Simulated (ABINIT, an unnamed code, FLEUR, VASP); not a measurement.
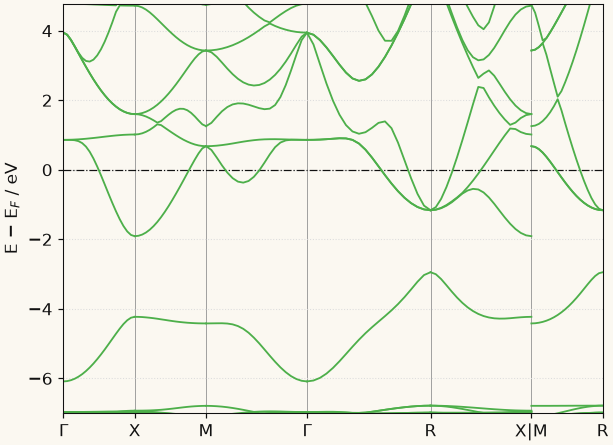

Band structure. Energies are counted from the Fermi level.

Which of these calculations gave it?
A. CsCl-type BaHg, space group Pm-3m (No. 221), 2 atoms in the cell (cubic a = 4.179 Å); PW91
B. HfSeS, space group P3m1, 3 atoms in the cell (a = 3.702 Å, c = 6.283 Å (hexagonal axes)); TB-mBJ
C. rocksalt AgI, space group Fm-3m (No. 225), 2 atoms in the primitive cell (cubic a = 6.169 Å); PBEsol+U
D. wurtzite ZnS, space group P6_3mc (No. 186), 4 atoms in the cell (a = 3.811 Å, c = 6.234 Å (hexagonal axes)); LDA

Answer. A. A metal: 3 bands cross the Fermi level along this path. A simple cubic lattice: the path Γ–X–M–Γ–R–X|M–R runs through the special points of its Brillouin zone.

Computed with VASP: PW91, VASP PAW PBE potentials, release 64 (Hg, Ba_sv), no spin polarisation, no spin-orbit coupling, 7×7×7 k mesh, 520 eV cutoff, Fermi-Dirac smearing of 0.05 eV.

The PAW data sets were made with another functional. Spin-orbit coupling is left out, which matters for Hg and Ba. The cell comes from a database of computed structures, and whether it is the stable form of this composition wasn't checked.

Time and hardware:

- VASP: 66 s of wall time on 1 core of an Intel Xeon Platinum 8559C (Emerald Rapids), started by `mpirun -np 1 vasp_std > vasp.out`.

The time is that of one run on a shared host, so it is rough. VASP's time is the sum of 2 launches, one after the other.
